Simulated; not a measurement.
**La$_{6}$Pd$_{3}$SeO$_{11}$ (cell with a defect): density, localisation and related maps**

```
La Pd Se O
1.0
     4.02966   -4.02966    0.00000
     2.01483   -2.01483    6.23434
    -4.02966   -8.05933    0.00000
La Pd Se O
6 3 1 11
Direct
  0.29980 0.69300 0.67269
  0.00514 0.69263 0.32876
  0.65136 0.69448 0.00053
  0.97731 0.32244 0.67319
  0.69791 0.32301 0.32830
  0.35023 0.29685 0.00055
  0.33821 0.95660 0.31677
  0.00653 0.98285 0.00069
  0.70122 0.95681 0.68422
  0.48470 0.02866 0.49997
  0.09080 0.01191 0.18747
  0.89328 0.01147 0.81389
  0.99775 0.00197 0.50114
  0.63554 0.99562 0.13134
  0.36446 0.99575 0.86969
  0.24631 0.50536 0.50079
  0.93498 0.50547 0.16293
  0.55748 0.50497 0.83835
  0.74115 0.51574 0.50083
  0.43277 0.49548 0.16527
  0.06920 0.49577 0.83602
```

The calculation used DFT PBEsol, scalar-relativistic, plane waves, PAW.

The density is the valence pseudo-density of a PAW calculation; it isn't the true density close to the nuclei.

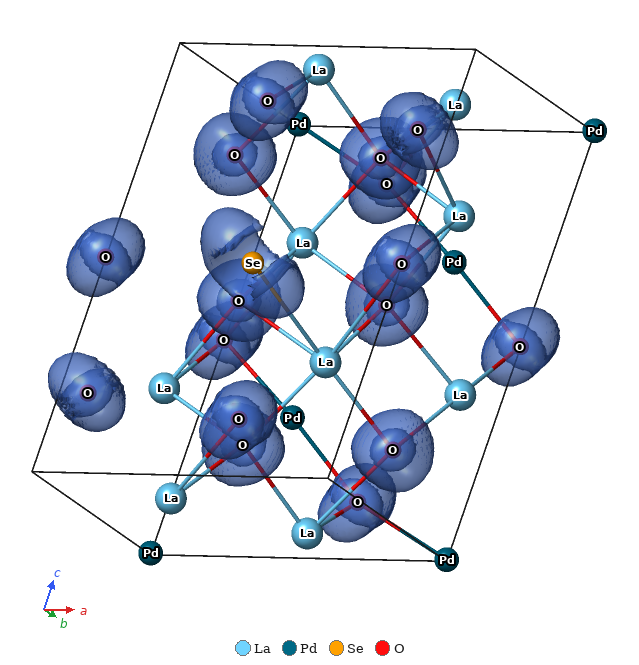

Figure 1. Isosurface of the ELF at 0.75 (blue), seen at an oblique angle. Only the valence region is drawn (cores and ρ < 0.01 e/Å³ removed). Sticks mark near contacts.

Where are the electrons localised?

The surface consists of eleven regions wrapped around O (the valence shell of each) and one region wrapped around Se (its valence shell), counted in one cell of 21 atoms. Regions shared between cells count once. Along the contacts the grid gives the following. Pd–O (1.94 Å): the ELF peaks at about 0.80 in the valence shell of O, 0.6 Å from its nucleus, and is about 0.20 at the midpoint: no shared electron pair shows on this line. Pd–Se (2.26 Å): the ELF is about 0.40 at the midpoint.

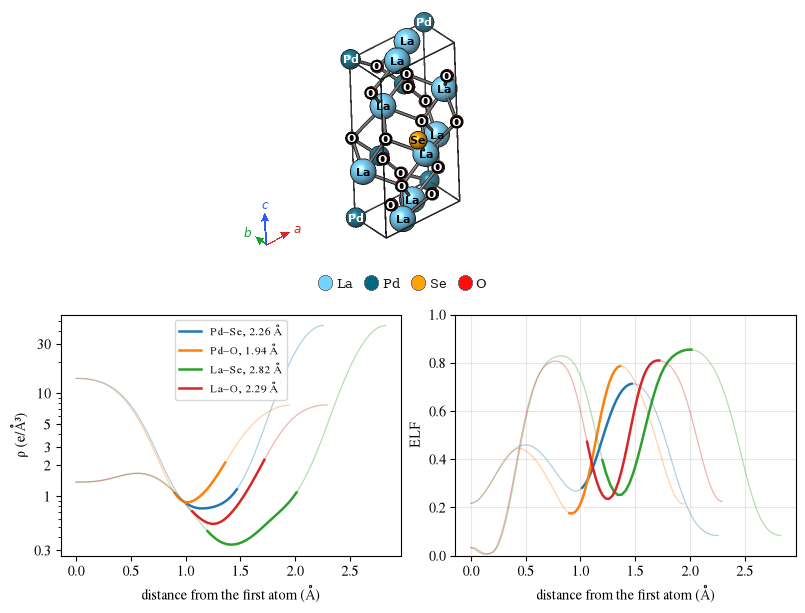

Figure 2. Valence pseudo-density and ELF along straight lines between neighbouring atoms. Thin, pale parts lie inside the atomic spheres. The structure is drawn too.

What can be read from the curves?

Pd–Se (2.26 Å): ρ at the midpoint is about 0.76 e/Å³; the ELF is about 0.40 at the midpoint.
Pd–O (1.94 Å): ρ is about 0.9 e/Å³ halfway; the ELF peaks at about 0.80 in the valence shell of O, 0.6 Å from its nucleus, and is about 0.20 at the midpoint: no localised pair shows between them.
La–Se (2.82 Å): ρ is about 0.34 e/Å³ halfway; the ELF is about 0.25 at the midpoint (an ionic contact with no shared pair).
La–O (2.29 Å): ρ at the midpoint is about 0.6 e/Å³; the ELF is about 0.30 at the midpoint; a closed-shell, largely ionic contact.

Run time: the PBEsol relaxation behind this (21 atoms in its input) took 2.8 min of wall time on 8 threads of Intel Xeon 6975P-C (Granite Rapids), with a peak memory of 2.5 GiB. The command was `dft run input.yaml --threads 8 --pin off --max-ram 14336MiB --backend cpu --events-out ev --progress --plain --runs-dir out`. The host was shared with other jobs. The program was a development build.
